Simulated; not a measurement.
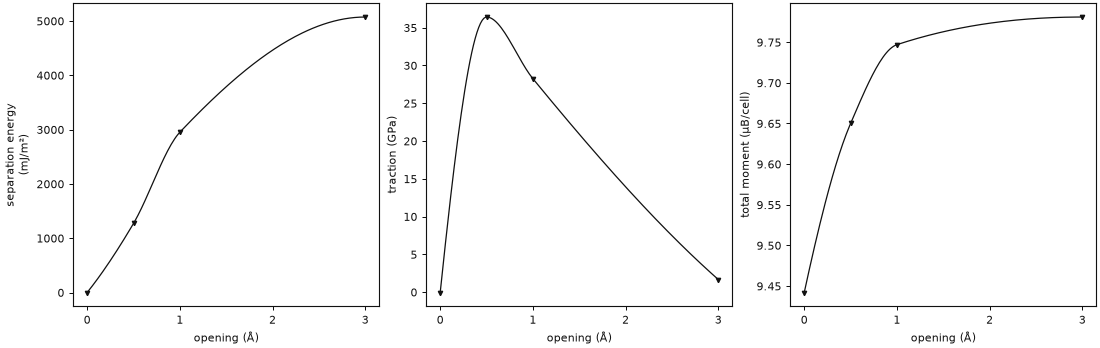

The plot gives the computed separation energy, traction and total moment against opening for Co, space group P6_3/mmc (No. 194).

Structure:
```xyz
6
Lattice="-2.4564 0.0000 0.0000 -1.2282 -2.1273 0.0000 0.0000 0.0000 11.9082" Properties=species:S:1:pos:R:3 pbc="T T T"
Co   -1.2282   -0.7091   10.9161
Co   -1.2282   -0.7091    2.9773
Co   -1.2282   -0.7091    6.9467
Co   -2.4564   -1.4182    0.9926
Co   -2.4564   -1.4182    4.9620
Co   -2.4564   -1.4182    8.9314
```

Calculation: rigid opening of a crystal across a plane by lengthening cell vector c along the normal, one cut a cell, unrelaxed, by plane-wave density functional theory with PAW datasets, free energies less that of the undisturbed cell; scalar-relativistic. Level: PBEsol, collinear spin.

- wave cutoff: 420 eV
- k mesh: 27×27×5
- occupations: Gaussian
- smearing width: 0.15 eV
- k shift: (0, 0, 0) (mesh steps)
- start: relaxed
- height of the cut: 0 (fraction of cell vector c)

**How does the separation energy vary with opening?**

It rises from 0.0 mJ/m² at opening 0.0 Å to 5072.8 mJ/m² at 3.0 Å.

**What does the traction do across the range?**

It goes from −0.05 GPa at opening 0.0 Å to 1.67 GPa at 3.0 Å, not monotonically, with a high of 36.41 GPa at 0.5 Å.

**How does the total moment vary with opening?**

It rises from 9.442 μB/cell at opening 0.0 Å to 9.781 μB/cell at 3.0 Å.

Note: state may not be the lowest.

Timing: 4 of the runs behind this (PBEsol single point; inputs of 6 atoms) needed 77 s to 3.8 min of wall time each, on 2 threads of Arm Neoverse V2. Launch command: `dft run input.yaml --threads 2 --pin off --max-ram 5120MiB --backend cpu --events-out ev --progress --plain --runs-dir out`. The hosts were shared with other jobs. The program was a development build.
